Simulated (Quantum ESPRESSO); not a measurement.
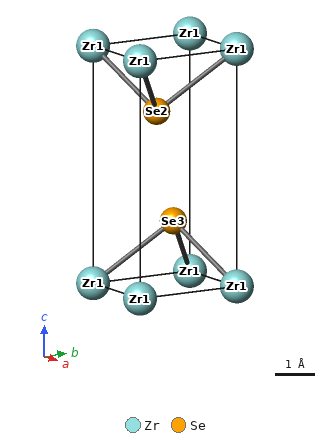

**Figure 1.** The structure (ball-and-stick view of the cell of the calculation, seen slightly off an axis; atoms are numbered from 1 in the order of the input). Near neighbours in the crystal (not all of them lie inside the picture): Zr has 6 Se at 2.68 Å; Se has 3 Zr at 2.68 Å.

# Projected density-of-states run of ZrSe₂ (part 1 of 2)

- system: ZrSe₂ (P-3m1, 3 atoms in the cell)
- method: Kohn-Sham DFT of a periodic cell, PBE with D3, spin-orbit coupling, PseudoDojo 0.4 FR PBE standard, no spin polarisation (Quantum ESPRESSO 7.5)

The structure derives from an entry of the Crystallography Open Database.

Input:
```
&CONTROL
  calculation = 'scf'
  prefix = 'pwscf'
  outdir = './tmp'
  pseudo_dir = './pseudo'
  tprnfor = .true.
  tstress = .true.
  disk_io = 'low'
/
&SYSTEM
  ibrav = 0
  A = 3.798
  nat = 3
  ntyp = 2
  ecutwfc = 86
  nbnd = 62
  occupations = 'smearing'
  smearing = 'gaussian'
  degauss = 0.01469973
  noncolin = .true.
  lspinorb = .true.
  vdw_corr = 'grimme-d3'
  dftd3_version = 3
/
&ELECTRONS
  conv_thr = 6d-10
  electron_maxstep = 120
  mixing_beta = 0.5
/
ATOMIC_SPECIES
Zr    91.2240 Zr.upf
Se    78.9710 Se.upf
CELL_PARAMETERS alat
   1.0000000000    0.0000000000    0.0000000000
  -0.5000000000    0.8660254038    0.0000000000
   0.0000000000    0.0000000000    1.6303317536
ATOMIC_POSITIONS alat
Zr     0.0000000000    0.0000000000    0.0000000000
Se     0.5000000000    0.2886751346    1.2227488152
Se     0.0000000000    0.5773502692    0.4075829384
K_POINTS automatic
4 4 3 0 0 0
```

File pp_density.in:
```
&INPUTPP
  prefix = 'pwscf'
  outdir = './tmp'
  filplot = 'density.dat'
  plot_num = 0
/
&PLOT
  nfile = 1
  filepp(1) = 'density.dat'
  iflag = 3
  output_format = 6
  fileout = 'density.cube'
/
```

File pp_potential.in:
```
&INPUTPP
  prefix = 'pwscf'
  outdir = './tmp'
  filplot = 'potential.dat'
  plot_num = 11
/
&PLOT
  nfile = 1
  filepp(1) = 'potential.dat'
  iflag = 3
  output_format = 6
  fileout = 'potential.cube'
/
```

File nscf.in:
```
&CONTROL
  calculation = 'nscf'
  prefix = 'pwscf'
  outdir = './tmp'
  pseudo_dir = './pseudo'
  disk_io = 'low'
/
&SYSTEM
  ibrav = 0
  A = 3.798
  nat = 3
  ntyp = 2
  ecutwfc = 86
  nbnd = 62
  occupations = 'tetrahedra_opt'
  noncolin = .true.
  lspinorb = .true.
  vdw_corr = 'grimme-d3'
  dftd3_version = 3
/
&ELECTRONS
  conv_thr = 1d-08
  electron_maxstep = 120
  mixing_beta = 0.5
/
ATOMIC_SPECIES
Zr    91.2240 Zr.upf
Se    78.9710 Se.upf
CELL_PARAMETERS alat
   1.0000000000    0.0000000000    0.0000000000
  -0.5000000000    0.8660254038    0.0000000000
   0.0000000000    0.0000000000    1.6303317536
ATOMIC_POSITIONS alat
Zr     0.0000000000    0.0000000000    0.0000000000
Se     0.5000000000    0.2886751346    1.2227488152
Se     0.0000000000    0.5773502692    0.4075829384
K_POINTS automatic
6 6 5 0 0 0
```

File projwfc.in:
```
&PROJWFC
  prefix = 'pwscf'
  outdir = './tmp'
  filpdos = 'p'
  Emin = -6
  Emax = 19
  DeltaE = 0.05
/
```

Machine: 1 thread of Arm Neoverse V1, 24 GiB of memory available, shared host.

Launched with:
```bash
OMP_NUM_THREADS=1 pw.x -in pw.in > pw.out
OMP_NUM_THREADS=1 pp.x -in pp_density.in > pp_density.out
OMP_NUM_THREADS=1 pp.x -in pp_potential.in > pp_potential.out
OMP_NUM_THREADS=1 pw.x -in nscf.in > nscf.out
OMP_NUM_THREADS=1 projwfc.x -in projwfc.in > projwfc.out
```

What the program printed:
```
This program is part of the open-source Quantum ESPRESSO suite
     for quantum simulation of materials; please cite
         "P. Giannozzi et al., J. Phys.:Condens. Matter 21 395502 (2009);
         "P. Giannozzi et al., J. Phys.:Condens. Matter 29 465901 (2017);
         "P. Giannozzi et al., J. Chem. Phys. 152 154105 (2020);
          URL
     in publications or presentations arising from this work. More details at

     Message from routine setup:
     using ibrav=0 with symmetry is DISCOURAGED, use correct ibrav instead

     G-vector sticks info
     --------------------
     sticks:   dense  smooth     PW     G-vecs:    dense   smooth      PW
     Sum        1225    1225    349                56217    56217    8353

     Using Slab Decomposition

     bravais-lattice index     =            0
     lattice parameter (alat)  =       7.1772  a.u.
     unit-cell volume          =     521.9971 (a.u.)^3
     number of atoms/cell      =            3
     number of atomic types    =            2
     number of electrons       =        44.00
     number of Kohn-Sham states=           62
     kinetic-energy cutoff     =      86.0000  Ry
     charge density cutoff     =     344.0000  Ry
     scf convergence threshold =      6.0E-10
     mixing beta               =       0.5000
     number of iterations used =            8  plain     mixing
     Exchange-correlation= PBE
                           (   1   4   3   4   0   0   0)
     Non magnetic calculation with spin-orbit

     celldm(1)=   7.177180  celldm(2)=   0.000000  celldm(3)=   0.000000
     celldm(4)=   0.000000  celldm(5)=   0.000000  celldm(6)=   0.000000

     crystal axes: (cart. coord. in units of alat)
               a(1) = (   1.000000   0.000000   0.000000 )
               a(2) = (  -0.500000   0.866025   0.000000 )
               a(3) = (   0.000000   0.000000   1.630332 )

     reciprocal axes: (cart. coord. in units 2 pi/alat)
               b(1) = (  1.000000  0.577350 -0.000000 )
               b(2) = (  0.000000  1.154701  0.000000 )
               b(3) = (  0.000000 -0.000000  0.613372 )

     PseudoPot. # 1 for Zr read from file:
     Zr.upf
     Pseudo is Norm-conserving + core correction, Zval = 12.0
     Generated using ONCVPSP code by D. R. Hamann
     Using radial grid of 1622 points, 10 beta functions with:
                l(1) =   0
                l(2) =   0
                l(3) =   1
                l(4) =   1
                l(5) =   1
                l(6) =   1
                l(7) =   2
                l(8) =   2
                l(9) =   2
               l(10) =   2

     PseudoPot. # 2 for Se read from file:
     Se.upf
     Pseudo is Norm-conserving + core correction, Zval = 16.0
     Generated using ONCVPSP code by D. R. Hamann
     Using radial grid of 1214 points, 10 beta functions with:
                l(1) =   0
                l(2) =   0
                l(3) =   1
                l(4) =   1
                l(5) =   1
                l(6) =   1
                l(7) =   2
                l(8) =   2
                l(9) =   2
               l(10) =   2

     atomic species   valence    mass     pseudopotential
     Zr               12.00    91.22400     Zr( 1.00)
     Se               16.00    78.97100     Se( 1.00)

     12 Sym. Ops., with inversion, found

   Cartesian axes

     site n.     atom                  positions (alat units)
         1        Zr     tau(   1) = (   0.0000000   0.0000000   0.0000000  )
         2        Se     tau(   2) = (   0.5000000   0.2886751   1.2227488  )
         3        Se     tau(   3) = (   0.0000000   0.5773503   0.4075829  )

     --------------------------------------------
     DFT-D3 Dispersion Correction (3-body terms):
     --------------------------------------------
       Reference C6 values for interpolation:

         atom   Coordination number   C6
         Se         0.000           427.35
         Se         0.990           427.57
         Se         1.981           421.05
         Zr         0.000          3645.44
         Zr         1.935          1137.36
         Zr         3.911           917.38

       Values used:

         atom   Coordination number  R0_AB[au]  C6      C8
         Zr         8.419            3.836    917.38 152111.45
         Se         3.305            3.332    421.05  29958.36
         Se         3.305            3.332    421.05  29958.36

         Molecular C6 ( Ry / a.u.^6 ) =      5074.23

     number of k points=     9  Gaussian smearing, width (Ry)=  0.0147
                       cart. coord. in units 2pi/alat
        k(    1) = (   0.0000000   0.0000000   0.0000000), wk =   0.0208333
        k(    2) = (   0.0000000   0.0000000   0.2044574), wk =   0.0416667
        k(    3) = (   0.0000000   0.2886751   0.0000000), wk =   0.1250000
        k(    4) = (   0.0000000   0.2886751   0.2044574), wk =   0.1250000
        k(    5) = (   0.0000000  -0.5773503   0.0000000), wk =   0.0625000
        k(    6) = (   0.0000000  -0.5773503   0.2044574), wk =   0.1250000
        k(    7) = (   0.2500000   0.4330127   0.0000000), wk =   0.1250000
        k(    8) = (   0.2500000   0.4330127   0.2044574), wk =   0.2500000
        k(    9) = (   0.0000000   0.2886751  -0.2044574), wk =   0.1250000

     Dense  grid:    56217 G-vectors     FFT dimensions: (  45,  45,  72)

     Initial potential from superposition of free atoms

     starting charge      43.9975, renormalised to      44.0000
     Starting wfcs are   56 randomized atomic wfcs +    6 random wfcs

     Self-consistent Calculation

     iteration #  1     ecut=    86.00 Ry     beta= 0.50
     Davidson diagonalization with overlap
     ethr =  1.00E-02,  avg # of iterations =  6.0

     Threshold (ethr) on eigenvalues was too large:
     Diagonalizing with lowered threshold

     Davidson diagonalization with overlap
     ethr =  2.76E-04,  avg # of iterations =  3.3

     total energy              =    -586.40872066 Ry
     estimated scf accuracy    <       0.12361689 Ry

     iteration #  2     ecut=    86.00 Ry     beta= 0.50
     Davidson diagonalization with overlap
     ethr =  2.81E-04,  avg # of iterations =  2.0

     total energy              =    -586.41952132 Ry
     estimated scf accuracy    <       0.05486206 Ry

     iteration #  3     ecut=    86.00 Ry     beta= 0.50
     Davidson diagonalization with overlap
     ethr =  1.25E-04,  avg # of iterations =  5.1

     total energy              =    -586.43311852 Ry
     estimated scf accuracy    <       0.02635257 Ry

     iteration #  4     ecut=    86.00 Ry     beta= 0.50
     Davidson diagonalization with overlap
     ethr =  5.99E-05,  avg # of iterations =  1.7

     total energy              =    -586.43642479 Ry
     estimated scf accuracy    <       0.00088140 Ry

     iteration #  5     ecut=    86.00 Ry     beta= 0.50
     Davidson diagonalization with overlap
     ethr =  2.00E-06,  avg # of iterations =  9.2

     total energy              =    -586.43650319 Ry
     estimated scf accuracy    <       0.00008046 Ry

     iteration #  6     ecut=    86.00 Ry     beta= 0.50
     Davidson diagonalization with overlap
     ethr =  1.83E-07,  avg # of iterations =  1.8

     total energy              =    -586.43652085 Ry
     estimated scf accuracy    <       0.00000893 Ry

     iteration #  7     ecut=    86.00 Ry     beta= 0.50
     Davidson diagonalization with overlap
     ethr =  2.03E-08,  avg # of iterations =  2.0

     total energy              =    -586.43652227 Ry
     estimated scf accuracy    <       0.00000006 Ry

     iteration #  8     ecut=    86.00 Ry     beta= 0.50
     Davidson diagonalization with overlap
     ethr =  1.33E-10,  avg # of iterations =  4.0

     total energy              =    -586.43652231 Ry
     estimated scf accuracy    <          7.6E-09 Ry

     iteration #  9     ecut=    86.00 Ry     beta= 0.50
     Davidson diagonalization with overlap
     ethr =  1.73E-11,  avg # of iterations =  2.0

     total energy              =    -586.43652231 Ry
     estimated scf accuracy    <          1.4E-09 Ry

     iteration # 10     ecut=    86.00 Ry     beta= 0.50
     Davidson diagonalization with overlap
     ethr =  3.12E-12,  avg # of iterations =  2.0

     End of self-consistent calculation

          k = 0.0000 0.0000 0.0000 (  7043 PWs)   bands (ev):

   -40.3967 -40.3967 -38.3480 -38.3480 -38.3477 -38.3477 -38.3450 -38.3450
   -38.3450 -38.3450 -37.4551 -37.4551 -37.4551 -37.4551 -37.4551 -37.4551
   -37.4548 -37.4548 -37.4482 -37.4482 -37.4481 -37.4481 -19.5891 -19.5891
   -17.8663 -17.8663 -17.7795 -17.7795  -4.1042  -4.1042  -2.8445  -2.8445
     4.4227   4.4227   6.2983   6.2983   6.4300   6.4300   8.7526   8.7526
     9.2173   9.2173   9.2494   9.2494  10.1188  10.1188  10.1288  10.1288
    10.6659  10.6659  13.3646  13.3646  13.4866  13.4866  13.8507  13.8507
    14.1657  14.1657  18.0369  18.0369  18.1082  18.1083

          k = 0.0000 0.0000 0.2045 (  7042 PWs)   bands (ev):

   -40.3967 -40.3967 -38.3480 -38.3480 -38.3478 -38.3478 -38.3451 -38.3451
   -38.3450 -38.3450 -37.4552 -37.4552 -37.4550 -37.4550 -37.4550 -37.4550
   -37.4549 -37.4549 -37.4482 -37.4482 -37.4480 -37.4480 -19.5892 -19.5892
   -17.8664 -17.8664 -17.7795 -17.7795  -3.9296  -3.9296  -3.1028  -3.1028
     5.1250   5.1250   6.3351   6.3351   6.4633   6.4633   7.5897   7.5897
     8.7991   8.7991   9.0897   9.0897  10.1018  10.1018  10.1082  10.1082
    11.0095  11.0095  13.6445  13.6445  13.7840  13.7840  14.4746  14.4746
    15.2165  15.2165  18.1647  18.1647  18.2639  18.2639

          k = 0.0000 0.2887 0.0000 (  7042 PWs)   bands (ev):

   -40.3920 -40.3920 -38.3480 -38.3480 -38.3474 -38.3474 -38.3449 -38.3449
   -38.3445 -38.3445 -37.4552 -37.4552 -37.4550 -37.4550 -37.4548 -37.4548
   -37.4541 -37.4541 -37.4480 -37.4480 -37.4479 -37.4479 -19.6136 -19.6136
   -17.8845 -17.8845 -17.8278 -17.8278  -3.6072  -3.6072  -2.8963  -2.8963
     5.1734   5.1734   5.8828   5.8828   6.3762   6.3762   6.5990   6.5990
     7.9698   7.9698   8.5013   8.5013   9.9572   9.9572  11.1881  11.1881
    11.3921  11.3921  13.3085  13.3085  13.5602  13.5602  15.8434  15.8434
    16.5233  16.5233  17.7047  17.7047  18.1123  18.1123

          k = 0.0000 0.2887 0.2045 (  7049 PWs)   bands (ev):

   -40.3920 -40.3920 -38.3479 -38.3479 -38.3475 -38.3475 -38.3449 -38.3449
   -38.3445 -38.3445 -37.4551 -37.4551 -37.4550 -37.4550 -37.4548 -37.4548
   -37.4542 -37.4542 -37.4480 -37.4480 -37.4479 -37.4479 -19.6136 -19.6136
   -17.8846 -17.8846 -17.8278 -17.8278  -3.5009  -3.5009  -3.0221  -3.0221
     5.1190   5.1190   5.8426   5.8426   6.4960   6.4960   6.6379   6.6379
     8.0741   8.0741   8.5281   8.5281   9.8715   9.8715  11.2620  11.2620
    11.9440  11.9440  12.5967  12.5967  13.2644  13.2644  15.6165  15.6165
    15.9536  15.9536  17.6275  17.6275  18.8508  18.8508

          k = 0.0000-0.5774 0.0000 (  7020 PWs)   bands (ev):

   -40.3872 -40.3872 -38.3480 -38.3480 -38.3472 -38.3472 -38.3448 -38.3448
   -38.3438 -38.3438 -37.4553 -37.4553 -37.4549 -37.4549 -37.4548 -37.4548
   -37.4534 -37.4534 -37.4478 -37.4478 -37.4477 -37.4477 -19.6398 -19.6398
   -17.9340 -17.9340 -17.8406 -17.8406  -3.1169  -3.1169  -2.8500  -2.8500
     4.5035   4.5035   6.1580   6.1580   6.4063   6.4063   6.6130   6.6130
     6.9590   6.9590   7.7666   7.7666   9.6568   9.6568  11.5829  11.5829
    11.9294  11.9294  13.9372  13.9372  14.1474  14.1474  15.0103  15.0103
    16.2786  16.2786  17.5985  17.5985  17.8850  17.8850

          k = 0.0000-0.5774 0.2045 (  7002 PWs)   bands (ev):
```

Time and hardware: the Quantum ESPRESSO run behind this (3 atoms in its input) took 8.7 min (wall time) on one thread of Arm Neoverse V1. The machine was shared, so the time is rough.
